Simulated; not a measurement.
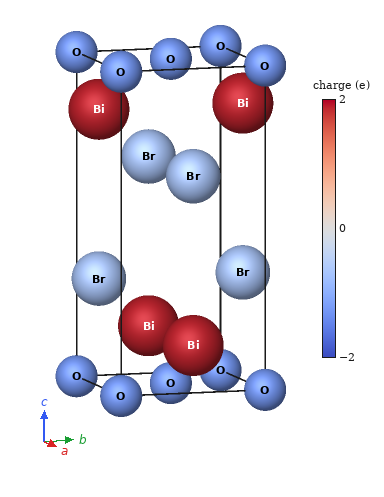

Structure drawing (spheres-only), viewed slightly off an axis. The lines enclose the simulation cell; boundary atoms appear with their images. The atoms of this BiBrO cell are coloured by their Bader charge.

Calculation details: unnamed code, DFT r2SCAN, scalar-relativistic, plane waves, PAW; 500 eV cutoff, a 6×6×4 mesh of k-points, Gaussian smearing of 0.02 eV, no spin polarisation.

Question: What do the colours say about charge transfer?

Answer: Most positive: Bi; most negative: O. Charges: about Bi +1.9 e; Br -0.6 e; O -1.2 e.

Source of the structure: a structure as deposited in the Crystallography Open Database. Earlier steps of the study, as a rule a relaxation of our own, may have changed the cell and positions, so they can lie some per cent off the listed ones. It was the input of a calculation with the program.

Timing: a run of the r2SCAN single point behind this (6 atoms in its input) took 2.2 min of wall time on one thread of Intel Xeon Platinum 8488C (Sapphire Rapids). The host was shared, and the program was a development build.
